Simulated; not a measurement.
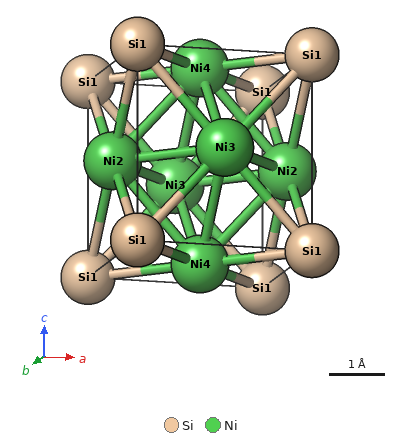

Figure 1. The structure as given in the input (ball-and-stick view of the cell of the calculation, seen at an oblique angle; atoms are numbered from 1 in the order of the input). An atom can appear more than once, as a periodic image. Near neighbours in the periodic cell (some may lie outside the picture): Si has 12 Ni at 2.36 to 2.48 Å; Ni has 8 Ni at 2.36 to 2.48 Å and 4 Si at 2.36 to 2.48 Å.

## Ni$_{3}$Si: a failed or faulty run and its cure

System: Ni$_{3}$Si (4 atoms in the cell).
Method of the first run: DFT, PBE, plane waves, PAW, no spin polarisation.

The structure derives from an entry of the Crystallography Open Database. Some settings of this run were made unusual or wrong on purpose. Text and figures count atoms from 1; the logs count them from 0 in places.

## Input, the first run
```yaml
crystal:
  lattice:
    - [3.3309466589, 0.0, 0.0]
    - [0.0, 3.3309466589, 0.0]
    - [0.0, 0.0, 3.6815726229]
  atoms:
    - { symbol: Si, position: [0.0, 0.0, 0.0] }
    - { symbol: Ni, position: [0.0, 0.5, 0.5] }
    - { symbol: Ni, position: [0.5, 0.0, 0.5] }
    - { symbol: Ni, position: [0.5, 0.5, 0.0] }
basis:
  ecutwfc: 420
  ecutrho_ratio: 1
kpoints:
  mp_grid: { grid: [14, 14, 14] }
hamiltonian:
  xc: pbe
scf:
  occupations: { method: gaussian, width: 0.15 }
  max_iter: 50
output:
  forces: true
  eigenvalues: true
  stress: true
```

Command:
```bash
dft run input.yaml --threads 2 --pin off --max-ram 5120MiB --backend cpu --events-out ev --progress --plain --runs-dir out
```

Hardware: 2 threads of Intel Xeon @ 2.90GHz (Ice Lake), 32 GiB of memory available, shared host.

## Output, shortened to warnings, some set-up lines, iterations and results (the first run)
```
Warning: basis.ecutrho_ratio = 1 (ecutrho = 420 eV) is below the records' recommended 1680 eV
Basis set: ecut = 420 eV, 805 PW (Γ), exchange–correlation on 36×36×40 points (8 copies of the dense FFT grid, shifted against one another)
Symmetry: 16 space group operations
k-points: 288 of 2744
Initial density: superposition of atomic densities (neutral atoms: chi_scale 0, normalization atom), corrected by the library's trained network
[...]
SCF iter   1: F=—  HF=-18161.049733 eV  |F-HF|=—  |Δ(HF+E_count)|=         —  Δρ=2.32e-2  dr2=1.58e-1  ethr=1.77e-3  ⟨swp⟩=5.1  Hψ=35442  notcnv=0
SCF iter   2: F=—  HF=-18161.275085 eV  |F-HF|=—  |Δ(HF+E_count)|=   2.25e-1  Δρ=7.64e-2  dr2=1.49e0  ethr=2.72e-4  ⟨swp⟩=2.5  Hψ=22341  notcnv=0  defer=297  recentre
SCF iter   3: F=—  HF=-18161.028143 eV  |F-HF|=—  |Δ(HF+E_count)|=   2.47e-1  Δρ=2.22e-3  dr2=1.40e-3  ethr=2.72e-4  ⟨swp⟩=2.1  Hψ=19841  notcnv=0  defer=289
SCF iter   4: F=—  HF=-18161.027919 eV  |F-HF|=—  |Δ(HF+E_count)|=   2.24e-4  Δρ=1.11e-3  dr2=4.09e-4  ethr=2.41e-6  ⟨swp⟩=2.0  Hψ=16854  notcnv=0  defer=281
SCF iter   5: F=—  HF=-18161.027894 eV  |F-HF|=—  |Δ(HF+E_count)|=   2.45e-5  Δρ=2.31e-4  dr2=1.10e-5  ethr=7.06e-7  ⟨swp⟩=1.3  Hψ=10085  notcnv=0  defer=281
SCF iter   6: F=—  HF=-18161.027519 eV  |F-HF|=—  |Δ(HF+E_count)|=   3.75e-4  Δρ=1.20e-4  dr2=4.15e-6  ethr=1.89e-8  ⟨swp⟩=2.0  Hψ=17136  notcnv=0  defer=281
SCF iter   7: F=-18161.027519 eV  HF=-18161.027519 eV  |F-HF|=3.28e-8  |Δ(HF+E_count)|=   3.14e-7  Δρ=1.51e-5  dr2=5.44e-8  ethr=1.72e-10  ⟨swp⟩=7.4  Hψ=49846  notcnv=0
SCF 1 converged in 7 iterations: F = -18161.027519 eV  dr2 = 5.44e-8
SCF converged after 7 iterations
Free energy (F): -18161.027519 eV
Harris-Foulkes:  -18161.027519 eV  (|F-HF|=3.28e-8)
Internal energy: -18161.012130 eV  (E = F + TS)
E sigma→0 (E₀):  -18161.019824 eV
Entropy (-TS):   -0.015389 eV (-3.847 meV/atom)
Fermi energy:    18.714380 eV
--- Per-component energies (eV) ---
  E_band       = -784.481763
  E_kinetic    = 900.476766
  E_local      = -11388.335956  (includes V_loc(G=0)·N_el)
  E_nonlocal   = 1934.850340
  E_hartree    = 4873.119398
  E_xc         = -314.939113
  E_vxc        = -382.134485  (∫ρ·V_xc dr)
  E_paw        = -5404.230511  (= ΣΔE_a)
  E_vpaw       = -1581.601265  (= ΣTr[D̂ρ^β])
  E_aug_tail   = -14.002774  (compensation charges beyond the density's cutoff)
  E_ewald      = -8747.950280
  E_smearing   = -0.015389  (= −TS)
  E_closure    = 0.000000  (closes the sum)
  Σ components = -18161.027519   (vs F -18161.027519, Δ=0.00e0)
--- Forces (eV/Å), atoms counted from 1 ---
  atom   1  Si     0.00000000     0.00000000     0.00000000
  atom   2  Ni    -0.00000000     0.00000000     0.00000000
  atom   3  Ni    -0.00000000     0.00000000     0.00000000
  atom   4  Ni     0.00000000     0.00000000     0.00000000
  max |Σ_I F_I| component: 2.87e-25 eV/Å
--- Stress (GPa, compression-positive) ---
       89.231770       0.000000       0.000000
        0.000000      89.231770       0.000000
        0.000000       0.000000      59.347634
  P = ⅓ Tr σ = 79.2704 GPa (792.704 kbar)
settings of this run that can trade accuracy for cost: basis.ecutrho_ratio < 4. Do not mix this run's numbers with those of runs without the same settings; the input reference describes each key
```

### What should be changed in this input?

A setting was made wrong on purpose: a density cutoff below the usual four times the waves' (`basis.ecutrho_ratio`). The density grid cannot represent the products of the waves. The run converged all the same; its numbers are those of the faulty input and shouldn't be used. The program warns: the cutoff is below the recommended one.

A run of the same system that converges differs from this input as follows (lines with − go, lines with + come):
```diff
-  ecutrho_ratio: 1
-  max_iter: 50
```

## Output, shortened to warnings, some set-up lines, iterations and results (the second run)
```
Basis set: ecut = 420 eV, 805 PW (Γ), exchange–correlation on 48×48×50 points (8 copies of the dense FFT grid, shifted against one another)
Symmetry: 16 space group operations
k-points: 288 of 2744
Initial density: superposition of atomic densities (neutral atoms: chi_scale 0, normalization atom), corrected by the library's trained network
[...]
SCF iter   1: F=—  HF=-18156.546586 eV  |F-HF|=—  |Δ(HF+E_count)|=         —  Δρ=8.57e-3  dr2=2.40e-2  ethr=1.77e-3  ⟨swp⟩=5.1  Hψ=35616  notcnv=0
SCF iter   2: F=—  HF=-18156.545285 eV  |F-HF|=—  |Δ(HF+E_count)|=   1.30e-3  Δρ=3.38e-3  dr2=4.32e-3  ethr=4.15e-5  ⟨swp⟩=2.0  Hψ=13370  notcnv=0
SCF iter   3: F=—  HF=-18156.544905 eV  |F-HF|=—  |Δ(HF+E_count)|=   3.81e-4  Δρ=9.22e-4  dr2=4.88e-4  ethr=7.45e-6  ⟨swp⟩=1.1  Hψ=9835  notcnv=0
SCF iter   4: F=—  HF=-18156.544850 eV  |F-HF|=—  |Δ(HF+E_count)|=   5.49e-5  Δρ=2.46e-4  dr2=3.65e-5  ethr=8.42e-7  ⟨swp⟩=1.9  Hψ=13059  notcnv=0
SCF iter   5: F=—  HF=-18156.544883 eV  |F-HF|=—  |Δ(HF+E_count)|=   3.32e-5  Δρ=2.37e-4  dr2=1.74e-5  ethr=6.30e-8  ⟨swp⟩=2.0  Hψ=15596  notcnv=0
SCF iter   6: F=—  HF=-18156.544879 eV  |F-HF|=—  |Δ(HF+E_count)|=   3.43e-6  Δρ=5.02e-5  dr2=5.75e-7  ethr=2.99e-8  ⟨swp⟩=2.1  Hψ=13578  notcnv=0
SCF iter   7: F=-18156.544880 eV  HF=-18156.544880 eV  |F-HF|=2.05e-8  |Δ(HF+E_count)|=   1.48e-7  Δρ=9.50e-6  dr2=3.10e-8  ethr=1.72e-10  ⟨swp⟩=7.9  Hψ=48427  notcnv=0
SCF 1 converged in 7 iterations: F = -18156.544880 eV  dr2 = 3.10e-8
SCF converged after 7 iterations
Free energy (F): -18156.544880 eV
Harris-Foulkes:  -18156.544880 eV  (|F-HF|=2.05e-8)
Internal energy: -18156.529177 eV  (E = F + TS)
E sigma→0 (E₀):  -18156.537028 eV
Entropy (-TS):   -0.015703 eV (-3.926 meV/atom)
Fermi energy:    18.760212 eV
--- Per-component energies (eV) ---
  E_band       = -783.548410
  E_kinetic    = 901.276698
  E_local      = -11392.546261  (includes V_loc(G=0)·N_el)
  E_nonlocal   = 1931.402579
  E_hartree    = 4869.801859
  E_xc         = -315.516738
  E_vxc        = -382.896697  (∫ρ·V_xc dr)
  E_paw        = -5402.998655  (= ΣΔE_a)
  E_vpaw       = -1580.384578  (= ΣTr[D̂ρ^β])
  E_aug_tail   = 0.001622  (compensation charges beyond the density's cutoff)
  E_ewald      = -8747.950280
  E_smearing   = -0.015703  (= −TS)
  E_closure    = 0.000000  (closes the sum)
  Σ components = -18156.544880   (vs F -18156.544880, Δ=0.00e0)
--- Forces (eV/Å), atoms counted from 1 ---
  atom   1  Si     0.00000000     0.00000000     0.00000000
  atom   2  Ni     0.00000000     0.00000000     0.00000000
  atom   3  Ni    -0.00000000     0.00000000     0.00000000
  atom   4  Ni     0.00000000     0.00000000     0.00000000
  max |Σ_I F_I| component: 1.33e-28 eV/Å
--- Stress (GPa, compression-positive) ---
       21.764779       0.000000       0.000000
        0.000000      21.764779       0.000000
        0.000000       0.000000      -0.670044
  P = ⅓ Tr σ = 14.2865 GPa (142.865 kbar)
```

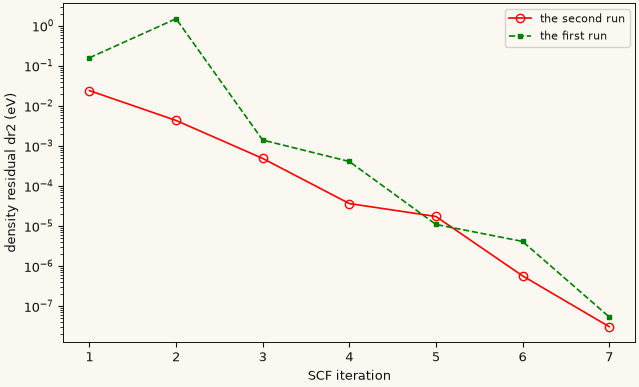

Figure 2. Convergence of the two runs: density residual dr2 against the SCF iteration. The second run takes 7 iterations in all, and the first run takes 7.

## The two runs side by side

| quantity | the first run | the second run |
| --- | --- | --- |
| outcome | converged | converged |
| free energy per atom (eV) | −4540.2569 | −4539.1362 |
| energy per atom, smearing taken to zero (eV) | −4540.2550 | −4539.1343 |
| gap on the mesh (eV) | 0.00 | 0.00 |
| pressure (GPa) | 79.27 | 14.29 |
| largest force (eV/Å) | 0.000 | 0.000 |
| SCF iterations | 7 | 7 |
| irreducible k-points | 288 | 288 |
| plane waves at Γ | 805 | 805 |
| wall time (shared host) | 17 s | 11 s |

The free energy of the second run is 1120.7 meV per atom higher, which comes mainly from the change of cutoff or grids; a solver setting shouldn't move a converged energy. The pressure goes from 79.27 to 14.29 GPa. The number of SCF iterations is the same. On the same kind of shared host the second run took about 0.62 times as long.

Notes on the second run: The run has no spin polarisation, so a magnetic state may lie lower.
